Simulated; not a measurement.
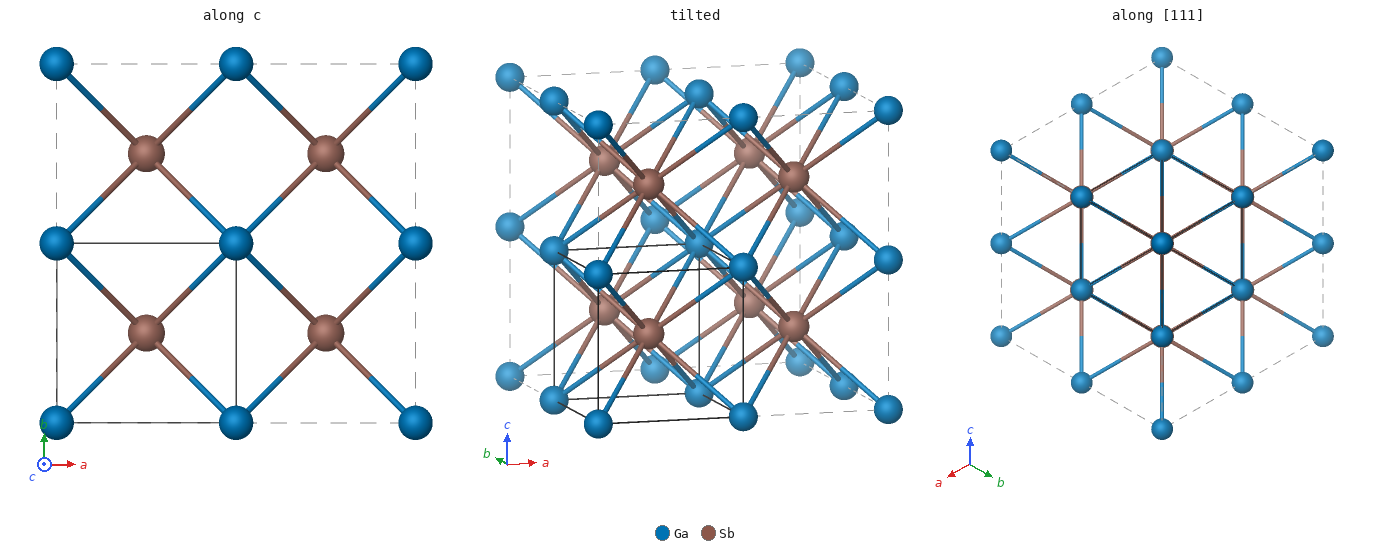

Shown here is a ball-and-stick view of the crystal, taken along the c axis, slightly off an axis and along [111]. The solid frame is a single conventional unit cell within a 2×2×2 block.

Give a description of the structure.

Formula: GaSb. It belongs to space group Pm-3m (No. 221) and has a primitive cubic lattice. Type of structure: caesium chloride (CsCl, B2) type. With Z = 1, the cell contains 1 Ga, 1 Sb. The coordination shell of Ga holds eight Sb in a cubic arrangement. Around each Sb lie eight Ga in a cubic arrangement. The bonds build a three-dimensional framework.

Its origin is a structure as deposited in the Crystallography Open Database, with elements exchanged, so it need not be a known form of the compound. The cell was then strained or its atoms displaced on purpose. It was the input of a calculation with the program.

Run time: the PBE single point behind this (2 atoms in its input) needed 19 s on one thread (processor not recorded). Command: `dft run input.yaml --threads 1 --pin off --max-ram 1331MiB --backend cpu --events-out ev --progress --plain --runs-dir out`. The program was a development build.
